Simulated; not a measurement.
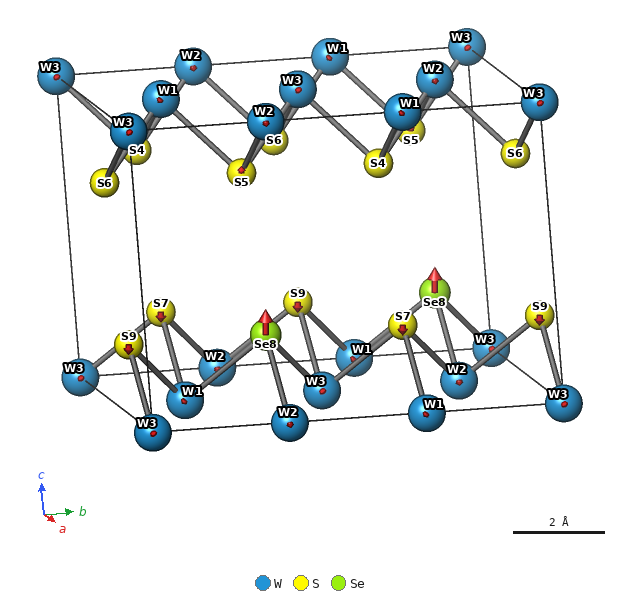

This is a relaxation of solid W3SeS5 (set up in Cm). The starting structure is drawn; red arrows show the displacements, 5 times their true length.

Style: ball-and-stick. Shown: the conventional cell (2 times the calculation's cell), slightly off an axis. Lengths and directions refer to the drawn axes.

Case: 1 of 6 S sites taken by Se, cell and atoms relaxed.

Level of theory: DFT PBEsol, scalar-relativistic, plane waves, PAW. Set-up: plane-wave cutoff 420 eV; k-point mesh 6 × 6 × 4; occupations gaussian; smearing width 0.02 eV; no spin polarisation; cell and atoms relaxed; force threshold 0.015 eV/Å; at most 60 steps.

Q: Which element moves most?

A: Selenium: up to 0.12 Å, against 0.05 Å for sulfur.

Q: What happened in the run?

A: The energy falls by 25.3 meV per atom in 4 accepted moves (5 points after the start). The largest force component goes from 2.6 to 0.0084 eV/Å. Pressure: 0.38 GPa at the start and −0.01 GPa at the end. At 1 point the geometry stayed and the basis and grid were re-selected for the new cell (energy shift of less than 0.05 meV per atom at most each time). The largest move relative to the cell is that of Se8, 0.12 Å along [1 0 3]. By element the largest moves are Se 0.12 Å, S 0.05 Å, W 0.03 Å. Cell: a 5.487 → 5.485 Å (0.0 %), b 9.504 → 9.501 Å (0.0 %), c 6.686 → 6.696 Å (+0.2 %). Volume +0.1 %. Near-neighbour distances that change, for instance: W2–Se8 2.420 → 2.525 Å, W1–Se8 2.420 → 2.524 Å, W1–W2 3.168 → 3.192 Å, W1–S4 2.420 → 2.402 Å. Among the angles between lasting bonds that change: W1–Se8–W2 81.8° → 78.4°. The space group stays Cm (No. 8).

Limits of the set-up: layers or molecules are held without a dispersion correction, so any spacing between them is unreliable.

Run time: the PBEsol cell relaxation behind this (9 atoms in its input) took 2 min of wall time on 2 threads of Intel Xeon Platinum 8488C (Sapphire Rapids), with a peak memory of 0.68 GiB. Launch command: `dft run input.yaml --threads 2 --pin off --max-ram 5120MiB --backend cpu --events-out ev --progress --plain --runs-dir out`. The host was shared with other jobs. The program was a development build.
